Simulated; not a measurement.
The coordinates of a crystal:

```xyz
6
Lattice="4.2673 0.0000 0.0000 -2.1337 3.6956 0.0000 0.0000 0.0000 7.8552" Properties=species:S:1:pos:R:3 pbc="T T T"
Cu    0.0000    2.4637    5.8914
Cu    2.1337    1.2319    1.9638
Ge    0.0000    2.4637    1.9638
Ge    2.1337    1.2319    5.8914
Ce    0.0000    0.0000    3.9276
Ce    0.0000    0.0000    0.0000
```

> Characterise the structure given above.

The material is CeCuGe. The atoms follow space group P6_3/mmc (No. 194); the Bravais lattice is primitive hexagonal. Among the common structure types it is ZrBeSi type. One cell contains 2 Ce, 2 Cu, 2 Ge, 6 atoms in all. Cu is linked to six Ce and three Ge (3.15 Å to Ce, 2.46 Å to Ge). Around each Ge lie six Ce and three Cu (3.15 Å to Ce, 2.46 Å to Cu). The neighbours of Ce are six Cu and six Ge (3.15 Å to Cu, 3.15 Å to Ge). The bonds build a three-dimensional framework.

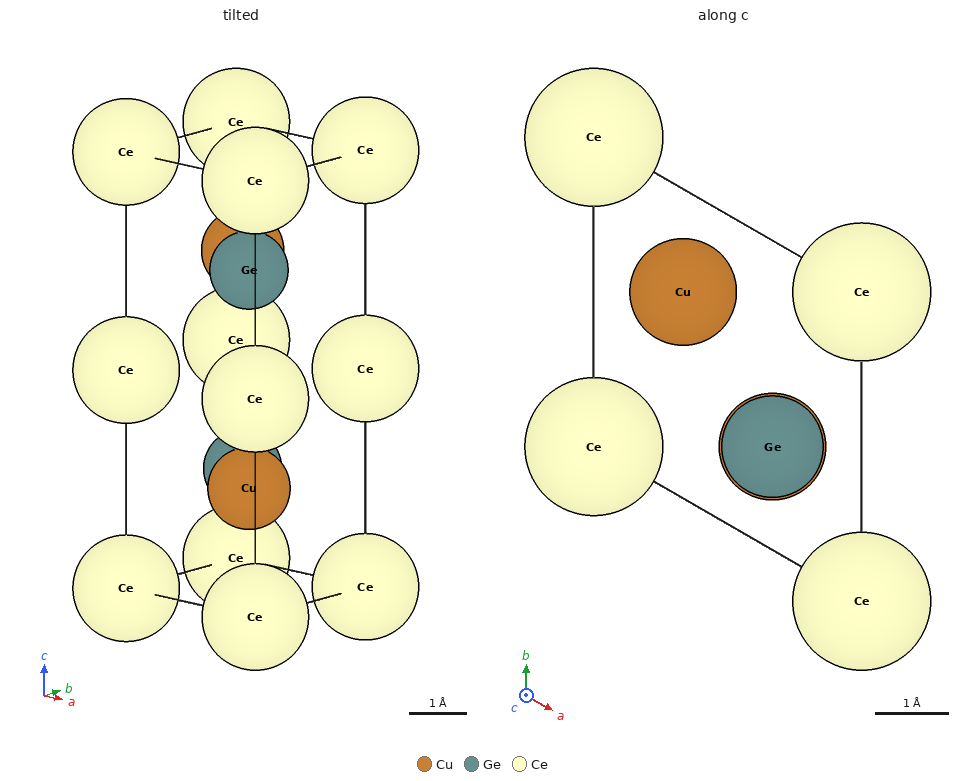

A spheres-only rendering, viewed slightly off an axis and along the c axis. Lines trace the edges of the conventional unit cell. Colours: cerium light yellow, copper orange, germanium teal.

Where the cell comes from: a structure as deposited in the Crystallography Open Database, scaled to 97.6 % of the listed volume. No relaxation was applied. The program was used for an electronic-structure calculation on it.

Time and hardware: the run behind this (12 atoms in its input) took 7.9 min of wall time on 2 threads (processor not recorded). The program was a development build.
